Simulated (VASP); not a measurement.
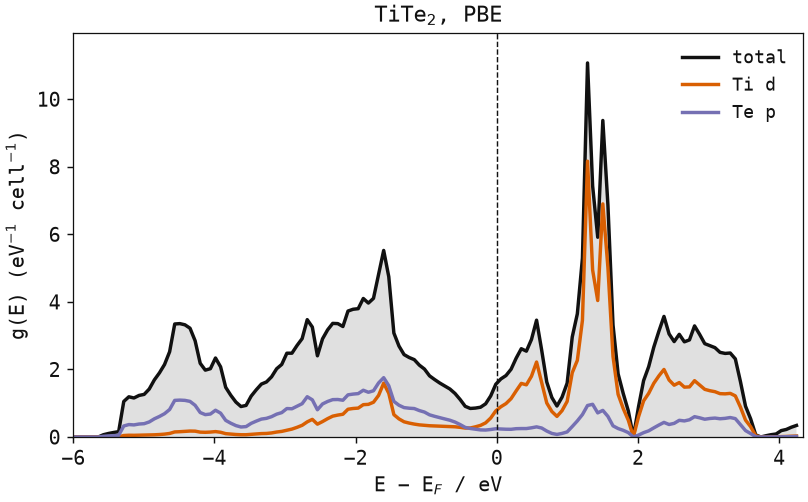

Density of states. Energies are counted from the Fermi level. The partial curves are projected inside the PAW spheres; the rest of the total lies in parts that aren't drawn and between the spheres.

The material is CdI2-type TiTe₂, space group P-3m1, 3 atoms in the cell; a = 3.696 Å, c = 6.383 Å (hexagonal axes).

Computed with VASP 6.6.1: PBE with D3(BJ) dispersion, VASP PAW PBE potentials, release 64 (Ti_sv, Te), no spin polarisation, no spin-orbit coupling, 15×15×8 k mesh in the self-consistent step, 520 eV cutoff, Gaussian smearing of 0.1 eV.

> What is the density of states at the Fermi level?

It is a metal. The density of states is about 1.5 per eV and cell at the Fermi level (mean within 0.1 eV) and changes fast nearby: within 0.3 eV it runs from 0.86 to 2.4 per eV and cell.

> What carries the states at the Fermi level?

By projected weight, the states within 0.3 eV of the Fermi level are Ti d (74 %) and Te p (21 %).

The density of states was taken on a 23×23×12 mesh with the tetrahedron method. Spin-orbit coupling is left out, which matters for Te. The cell was derived from a database entry in an earlier step, so it needn't be the measured one.

The VASP run behind this (3 atoms in its input) took 11 min of wall time on one MPI rank of Intel Xeon 6975P-C (Granite Rapids). The command was `mpirun -np 1 vasp_std > vasp.out`. The host was shared with other jobs, which can slow a run.
